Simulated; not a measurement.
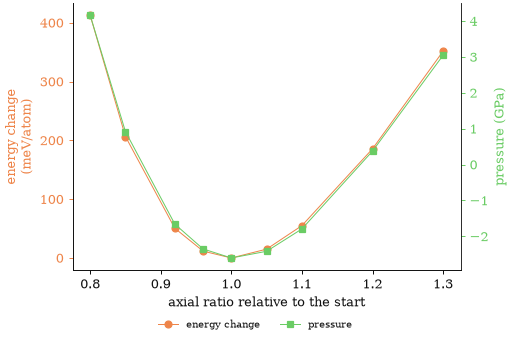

Calculation: deformation of a crystal at fixed volume, lengths along the axis scaled against those across it, fractional coordinates fixed, by plane-wave density functional theory with PAW datasets, free energies less that of the undisturbed cell, pressure positive in compression; scalar-relativistic. Level: PBEsol, no spin polarisation.

- wave cutoff: 420 eV
- k mesh: 12×12×12
- occupations: Gaussian
- smearing width: 0.05 eV
- k shift: (0, 0, 0) (mesh steps)
- start: as given
- path: axial
- axis direction: (0, 0, 1) (Cartesian unit vector)

Structure:
```xyz
4
Lattice="2.0274 1.1705 6.6343 -2.0274 1.1705 6.6343 0.0000 -2.3410 6.6343" Properties=species:S:1:pos:R:3 pbc="T T T"
In    0.0000    0.0000    9.9564
Ga    0.0000    0.0000    0.0044
P     0.0000    0.0000    2.3799
P     0.0000    0.0000   12.5381
```

Figure. Energy change and pressure against relative axial ratio for InGaP₂, space group R3m (No. 160).

The energy change is 413 meV/atom at relative axial ratio 0.80 and 352 meV/atom at 1.30; the lowest computed point is at relative axial ratio 1.00 (0 meV/atom). The pressure goes from 4.163 GPa at relative axial ratio 0.80 to 3.048 GPa at 1.30, not monotonically, with a low of −2.602 GPa at 1.00, and changes sign near 0.87 and 1.18.

Note: gap closes along the scan on a mesh chosen for the insulator; reference crystal is not relaxed; the atomic fractions, and in a volume scan the shape, are frozen while scaling, which makes layered, chain and framework solids too stiff.

Time and hardware: 9 of the runs behind this (PBEsol single point; inputs of 4 atoms) needed 24 to 29 s of wall time each (median 26 s), on one thread of Intel Xeon Platinum 8488C (Sapphire Rapids). Launch command: `dft run input.yaml --threads 1 --pin off --max-ram 2560MiB --backend cpu --events-out ev --progress --plain --runs-dir out`. The hosts were shared, so the times are rough. The program was a development build.
